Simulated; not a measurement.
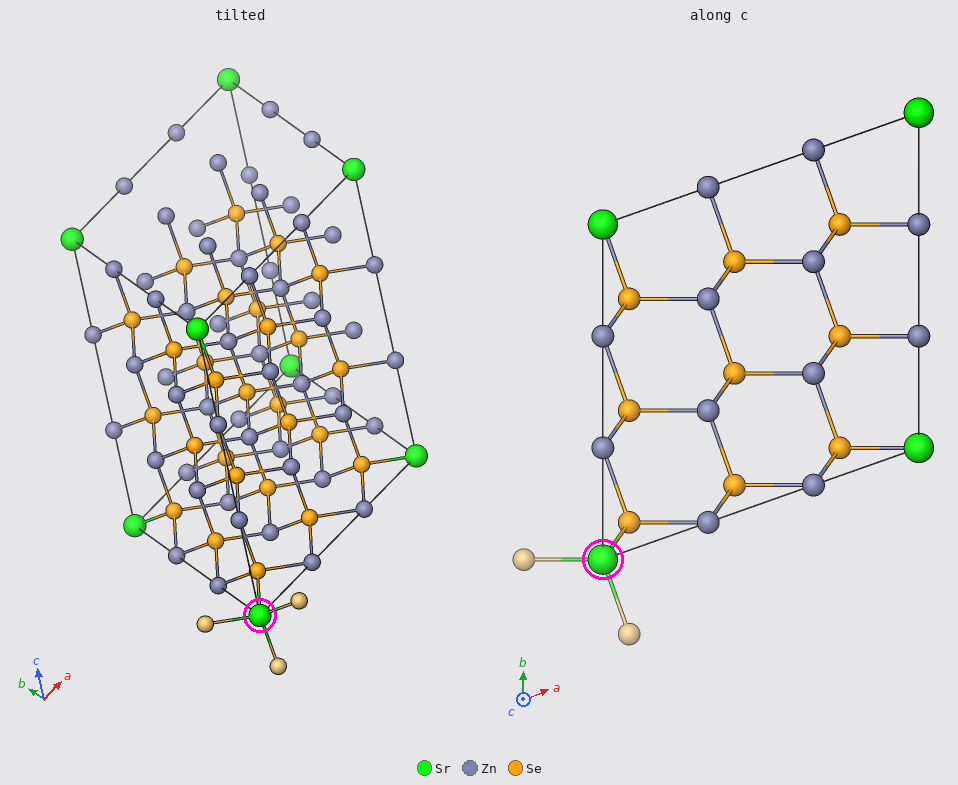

Ball-and-stick drawing of the structure, looking slightly off an axis and along the c axis. The simulation cell is drawn as a box. The neighbours of the ringed atom that lie outside the box are added in fainter colours.

The composition is SrZn26Se27.

**What surrounds each Zn atom?**

Four Se in a tetrahedral arrangement.

**Which atom does the ring mark, and what are its neighbours?**

It is the only strontium atom in the cell, bonded to four Se in a tetrahedral arrangement.

**What kind of network do the bonds form?**

The bonds build a three-dimensional framework.

Origin of the cell: a structure as deposited in the Crystallography Open Database, repeated into a supercell with a point defect put in. Earlier steps of the study may have refined or changed the cell and positions. A calculation with the program used it as input.

At this level of theory the cell isn't at rest (compressed, at 4 GPa and force components up to 2.7 eV/Å), so its distances can differ from those at equilibrium, the more so the softer the solid.

Run time: the run behind this (54 atoms in its input) took 85 s of wall time on 4 threads of Arm Neoverse V1. The command was `dft run input.yaml --threads 4 --pin off --max-ram 8192MiB --backend cpu --events-out ev --progress --plain --runs-dir out`. The host was shared with other jobs. The program was a development build.
